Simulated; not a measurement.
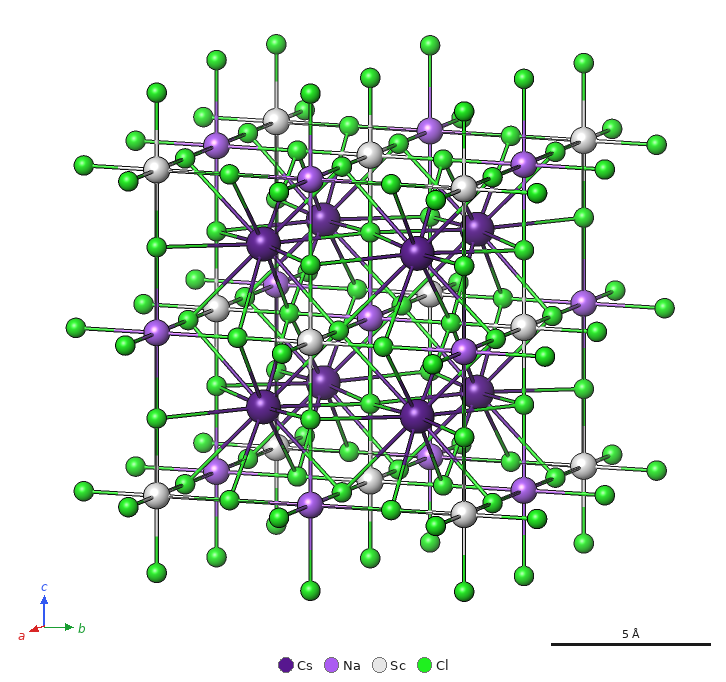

This ball-and-stick model is shown slightly off an axis. One conventional unit cell is framed, with atoms on its boundary repeated. Some neighbours outside the box are added.

The composition is Cs2NaScCl6.

### Which prototype does it follow?

Double perovskite (elpasolite, K₂NaAlF₆ type).

### To which atoms is each Na bonded?

Each Na has six Cl in an octahedral arrangement at about 2.7 Å.

### How many neighbours does Cs have, and of what kind?

Each Cs has twelve Cl in a cuboctahedral arrangement at about 3.7 Å.

### What extended units do the bonds make?

With all bonds counted the structure is a three-dimensional framework. Leaving out the bonds to Cs and Na, what remains is separate ScCl6 groups.

Its origin is a structure listed in the Materials Project. Earlier steps of the study may have refined or changed the cell and positions. The program was used for an electronic-structure calculation on it.

The PBEsol phonon run behind this took 43 s (wall time) on 2 threads of Intel Xeon Platinum 8488C (Sapphire Rapids), with a peak memory of 0.84 GiB. The host was shared, so the time is rough. The program was a development build.
